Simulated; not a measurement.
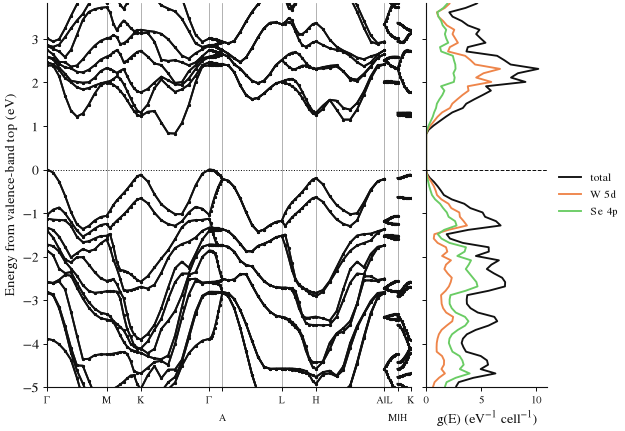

Band structure and density of states. Energies are counted from the top of the valence band. The partial curves are projected on Löwdin-orthogonalised atomic shells.

**Which Bravais lattice do the labels of the path belong to?**

A hexagonal (primitive) lattice: the path Γ–M–K–Γ–A–L–H–A|L–M|H–K runs through the special points of its Brillouin zone.

Calculation on WSe$_{2}$, space group P6_3/mmc (No. 194), 6 atoms in the cell; a = 3.28 Å, b = 3.28 Å, c = 12.79 Å, α = 90.00°, β = 90.00°, γ = 120.00°.

Level of theory: DFT PBE+D3(BJ), spin-orbit coupling, plane waves, PAW, 12×12×2 k mesh, 420 eV cutoff.

**Read off the fundamental gap and say whether it is direct.**

The material is gapped. The gap along this path is 0.83 eV and indirect, from the valence-band top at Γ to the conduction-band bottom between K and Γ; the smallest direct gap is 1.34 eV, at K.

**Where is the tallest peak in the window, and which states make it?**

The tallest peak in the window is at 2.3 eV; by projected weight it is W 5d (65 %) and Se 4p (30 %).

**How much do the top valence band and the lowest conduction band disperse along the path?**

The top valence band spans 1.4 eV and the lowest conduction band 1.6 eV.

Time and hardware: the PBE+D3(BJ) single point with spin-orbit coupling behind this (6 atoms in its input) took 2.9 min of wall time on 2 threads of Arm Neoverse V2, with a peak memory of 1.8 GiB. Launch command: `dft run input.yaml --threads 2 --pin off --max-ram 5120MiB --backend cpu --events-out ev --progress --plain --runs-dir out`. The host was shared, and the program was a development build.
